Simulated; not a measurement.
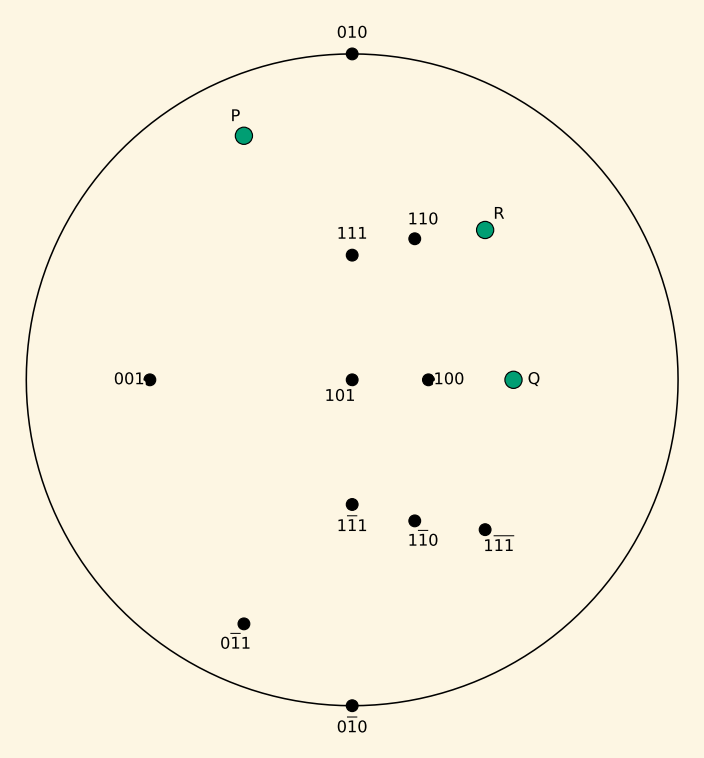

For InSb, the input geometry of an electronic-structure calculation (not necessarily at equilibrium): stereographic projection of plane normals (upper hemisphere) centred on (1 0 1). The drawing is computed from the coordinates (standard cell, symmetry found to 0.002 Å).

a = 3.077 Å, b = 3.077 Å, c = 6.215 Å, α = 90.00°, β = 90.00°, γ = 90.00°.

Q: Index the poles marked P, Q, R.

A: P is (0 1 1), 78.6° from the centre; Q is (1 0 −1), 52.7° from the centre; R is (1 1 −1), 63.2° from the centre.

Q: What is the angle between the normals of (1 0 −1) and (0 1 0), and what are their d_hkl = 1/|g|?

A: 90.0°; d = 2.757 Å and 3.077 Å.

Time and hardware: the LDA single point behind this (2 atoms in its input) took 21 s of wall time on one thread (processor not recorded). The program was a development build.
